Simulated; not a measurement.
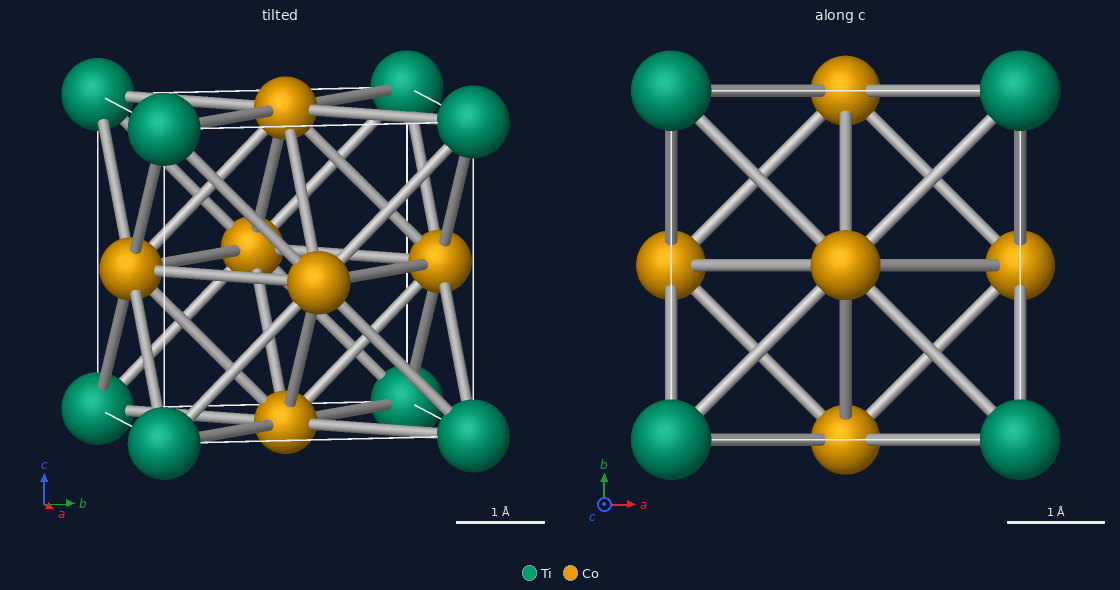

An orthographic ball-and-stick view of the structure, slightly off an axis and along the c axis. The frame is the conventional unit cell; atoms at its boundary are shown with their periodic copies. Cell: a = 3.60 Å, b = 3.60 Å, c = 3.60 Å, α = 90.00°, β = 90.00°, γ = 90.00°.

Its origin is a structure as deposited in the Crystallography Open Database. Earlier steps of the study, as a rule a relaxation of our own, may have changed the cell and positions, so they can lie some per cent off the listed ones. A calculation with the program used it as input.

Notes on the structure:

Formula: TiCo3. It belongs to space group Pm-3m (No. 221) and has a primitive cubic lattice. Type of structure: Cu₃Au (L1₂) type. The cell has 4 atoms, namely 1 Ti, 3 Co. The neighbours of Ti are twelve Co in a cuboctahedral arrangement at about 2.5 Å. About every Co there are eight Co and four Ti in a cuboctahedral arrangement (about 2.5 Å to Co, 2.5 Å to Ti). The bonds build a three-dimensional framework.

All computed values are from DFT PBE, scalar-relativistic, plane waves, PAW. Settings: a 420 eV plane-wave basis, a 12×12×12 k-point grid, Gaussian smearing of 0.1 eV, collinear spins.

Which atoms carry magnetic moments in this run, and how do they order?

The state reached is ferrimagnetic. Sizes: Ti 0.4 μB and Co 1.1 μB; net moment 2.7 μB in the run's cell of 4 atoms.

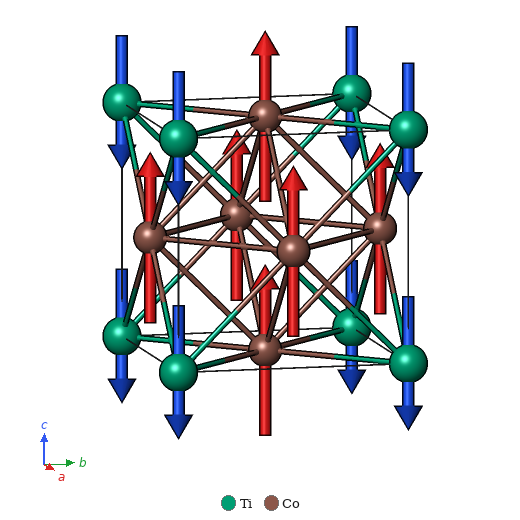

Site moments above 0.25 μB as arrows, small induced ones on non-metal atoms left out (red along the largest or up, blue against, purple across). The run's cell of 4 atoms is drawn.

What does the calculation say: metal or gapped?

A metal: bands cross the Fermi level.

How charged are the atoms, by the Bader scheme?

Ti +1.28 e; Co -0.43 e.

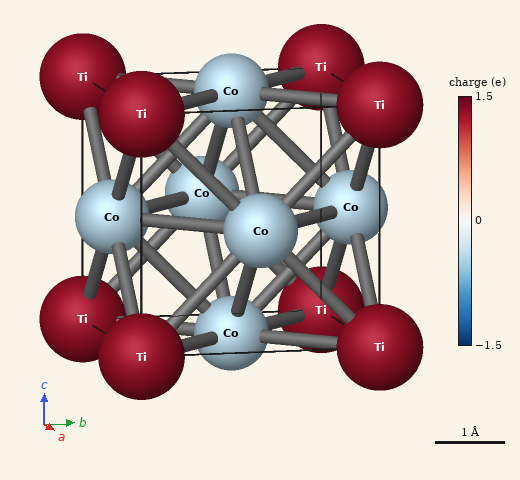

The atoms coloured by those charges. The run's cell of 4 atoms is drawn.

Is this the optimised geometry for these settings?

Yes. All forces vanish to within 0.01 eV/Å. The pressure is 0.0 GPa, close to zero.

Cost: the run behind this (4 atoms in its input, 2 SCF iterations) needed 51 s of wall time on one thread of Intel Xeon Platinum 8488C (Sapphire Rapids), with a peak memory of 0.62 GiB. Launch command: `dft run input.yaml --threads 1 --pin off --max-ram 2560MiB --backend cpu --events-out ev --progress --plain --runs-dir out`. The host was shared, and the program was a development build.
